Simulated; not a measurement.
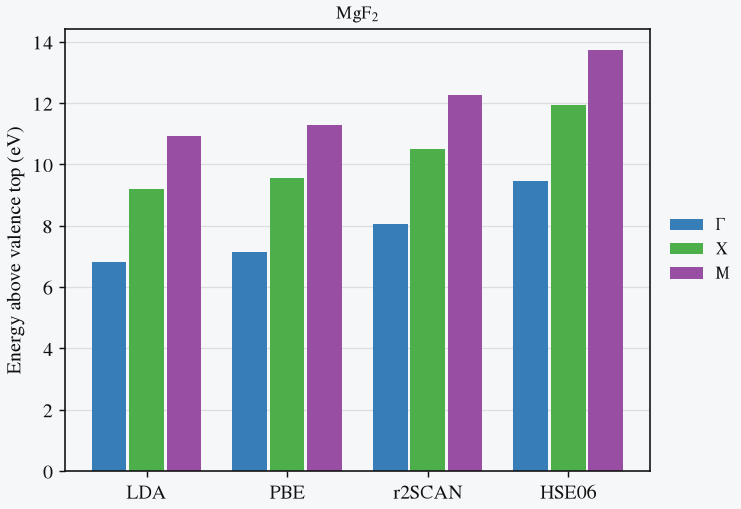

Lowest conduction level at each named k point, counted from the valence-band top at Γ, by several methods on one cell of rutile-type MgF₂, space group P4_2/mnm (No. 136), 6 atoms in the cell, relaxed with r2SCAN; a = 4.622 Å, c = 3.046 Å (tetragonal axes). All runs are without spin-orbit coupling and carry no moments. The cell is at 5 GPa in PBE.

```csv
method,program,Γ (eV),X (eV),M (eV)
LDA,unnamed code,6.81,9.21,10.92
PBE,unnamed code,7.16,9.57,11.28
r2SCAN,unnamed code,8.07,10.51,12.25
HSE06,unnamed code,9.47,11.94,13.72
```

**One method is left out: r2SCANh. Predict its row. It was run as: r2SCANh, built-in PAW set, 4×4×6 k mesh, 500 eV cutoff, fixed occupations.**

Exact exchange opens the gap over the semilocal values shown, the highest of which is 8.07 eV (r2SCAN) at Γ. r2SCANh gives 9.16 eV at Γ, 11.63 eV at X and 13.37 eV at M, which is +2.00 eV from PBE at Γ.

**Does r2SCANh shift these levels rigidly from PBE?**

The shifts are +2.00 eV at Γ, +2.06 eV at X and +2.09 eV at M, and at points that aren't plotted +2.15 eV (Z), +2.15 eV (R) and +2.05 eV (A): over the named points that both runs hold, a spread of 0.15 eV on a mean of 2.08 eV, so one shift describes them well.

**How do the methods rank at Γ?**

From low to high: LDA 6.81, PBE 7.16, r2SCAN 8.07, r2SCANh 9.16, HSE06 9.47 eV.

Settings. LDA: built-in PAW set, 6×6×8 k mesh, 420 eV cutoff, fixed occupations. PBE: built-in PAW set, 6×6×8 k mesh, 420 eV cutoff, Fermi-Dirac smearing of 0.02 eV. r2SCAN: built-in PAW set, 6×6×8 k mesh, 500 eV cutoff, fixed occupations. HSE06: built-in PAW set, 4×4×6 k mesh, 420 eV cutoff, fixed occupations.

These are five of the 7 methods that were run on this cell. LDA, r2SCAN, r2SCANh and HSE06: the PAW data sets were made with another functional. LDA, GGA and most meta-GGA functionals understate gaps.

Wall times with 6 atoms in the input: LDA single point, 1.9 s on 2 threads; PBE band structure, 3 s on 2 threads; r2SCAN single point, 4.2 s on 2 threads; HSE06 single point, 17 s on one NVIDIA H100 GPU, with 2 threads; r2SCANh single point, 27 s on one NVIDIA H100 GPU, with 2 threads. They ran on 2 threads of AMD EPYC 7R13 (Zen 3), plus one NVIDIA H100 GPU for 2 of the runs. This isn't a like-for-like benchmark. The hosts were shared, so the times are rough. The program was a development build.
